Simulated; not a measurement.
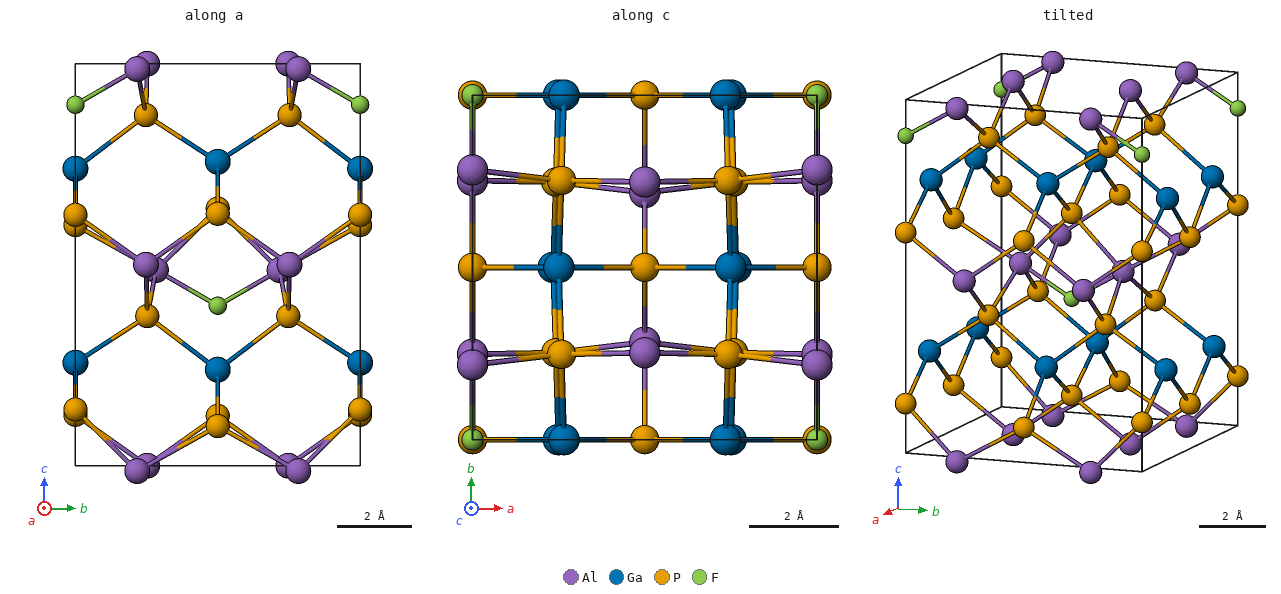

We look at a ball-and-stick model of the crystal along the a axis, along the c axis and slightly off an axis. The conventional unit cell is drawn as a box.

Bonds shown: Al–F up to 2.31 Å, Al–P up to 2.96 Å, Ga–P up to 2.97 Å (cut-off distances).

The composition is Al4Ga4P8F.

> What does the coordination shell of Ga look like?

Each Ga has four P in a tetrahedral arrangement at about 2.3 to 2.4 Å.

> What is F bonded to?

Two Al in a bent arrangement at about 2.0 Å.

> How do the bonded atoms link up through the crystal?

The bonds build a three-dimensional framework.

Origin of the cell: a structure listed in the Materials Project, repeated into a supercell with a point defect put in. Later steps of the study changed the cell or its atoms. The program was used for an electronic-structure calculation on it.

Time and hardware: the PBE path search behind this (17 atoms in its input) took 21 min (wall time) on 4 threads of Arm Neoverse V1, with a peak memory of 2.2 GiB. The host was shared, and the program was a development build.
